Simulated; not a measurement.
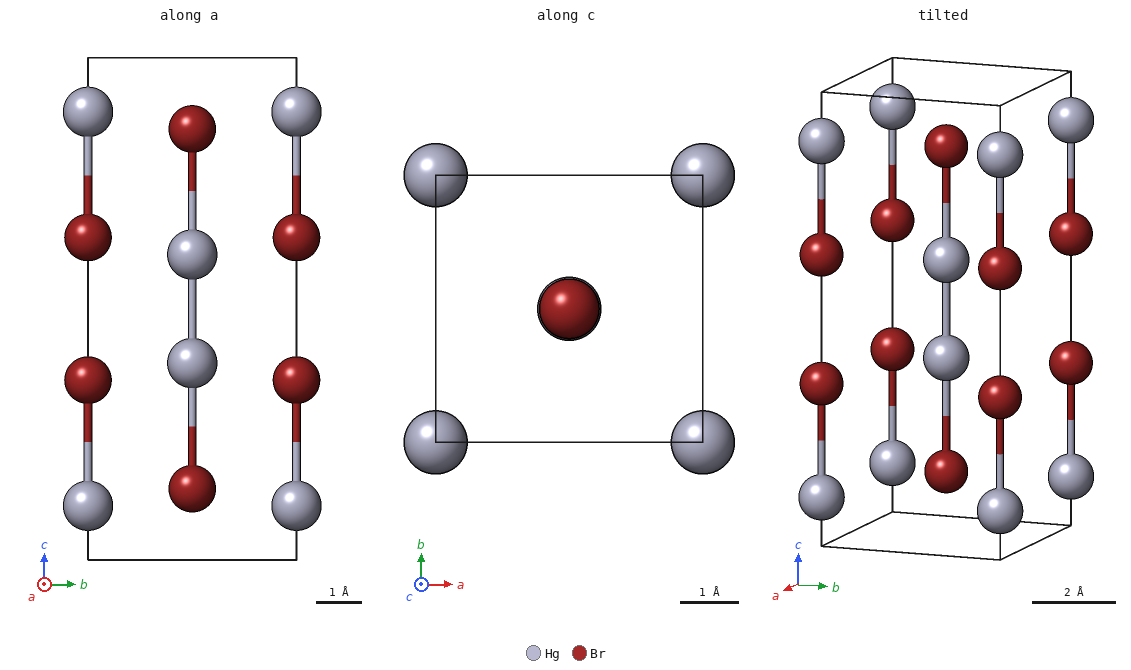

Crystal structure, ball-and-stick style, seen along the a axis, along the c axis and slightly off an axis. Atoms at the boundary of the conventional unit cell (the box) are drawn once for each face, edge or corner they touch.

Size of the cell: a = 4.66 Å, b = 4.66 Å, c = 11.23 Å, α = 90.00°, β = 90.00°, γ = 90.00°.

Bonding distances used: Br–Hg up to 3.28 Å, Hg–Hg up to 2.67 Å (cut-off distances).

> Read off the composition.

HgBr. The cell holds 4 Hg, 4 Br, counting shared atoms by their share.

> What is the Bravais lattice?

Body-centred tetragonal.

> Space group?

I4/mmm (No. 139), with Hg on 4e and Br on 4e.

Source of the structure: a structure as deposited in the Crystallography Open Database. The cell was then strained or its atoms displaced on purpose. The program was used for an electronic-structure calculation on it.

At this level of theory the run's own cell isn't at rest (force components up to 3.0 eV/Å), so its distances can differ from those at equilibrium, the more so the softer the solid.

The run behind this (4 atoms in its input) needed 4.1 min of wall time on one thread of Arm Neoverse V1, with a peak memory of 0.92 GiB. The command was `dft run input.yaml --threads 1 --pin off --max-ram 4096MiB --backend cpu --events-out ev --progress --plain --runs-dir out`. The host was shared, and the program was a development build.
